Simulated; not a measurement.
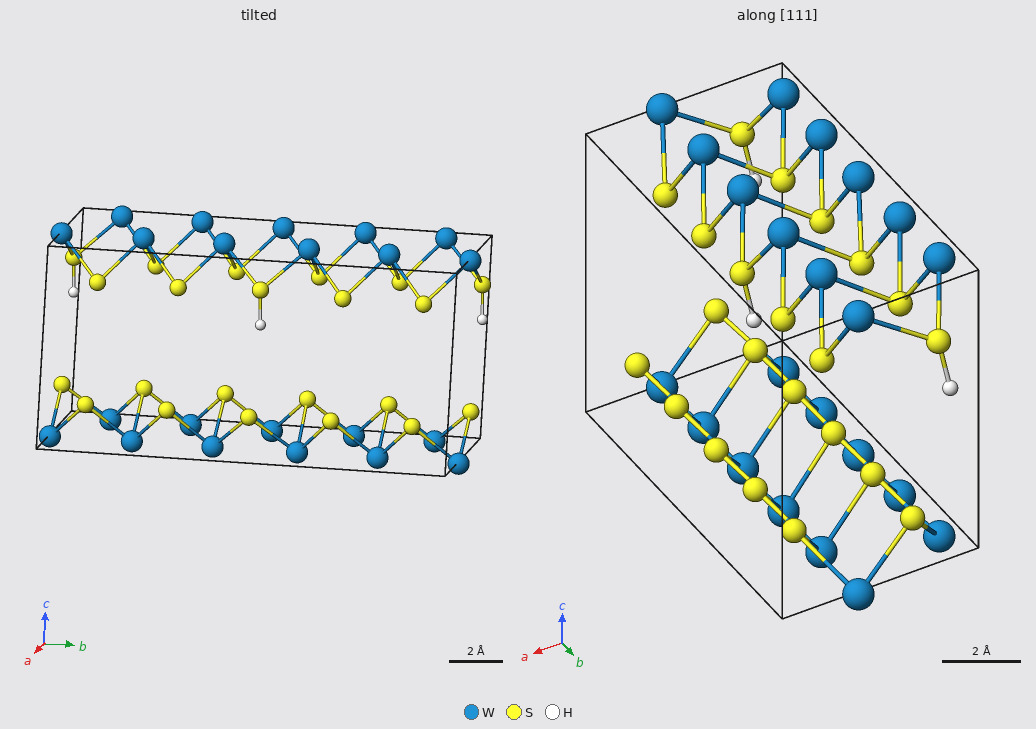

The crystal in a ball-and-stick representation, seen slightly off an axis and along [111]. The lines enclose the conventional unit cell; boundary atoms appear with their images.

In words:

The solid is HW5S10. Space group Cm (No. 8), lattice base-centred monoclinic. Counting shared atoms by their share gives 2 H, 10 W, 20 S, or 32 atoms. W bonds to six S in a trigonal prismatic arrangement at about 2.4 Å. The neighbours of H is one S at about 1.4 Å. Not all metal-metal contacts are counted. Within bonding distance, the neighbour counts come to S 3 to 4 (mean 3.1). Not all metal-metal contacts are counted. The bonds build HW5S10 layers parallel to (001).

Starting structure: a structure listed in the Materials Project, repeated into a supercell with a point defect put in. The atoms were relaxed in a fixed cell with DFT PBE, scalar-relativistic, plane waves, PAW.

Run time: a run of the PBE relaxation behind this (16 atoms in its input) took 3.5 min of wall time on 4 threads of Arm Neoverse V1, with a peak memory of 1.2 GiB. The host was shared, and the program was a development build.
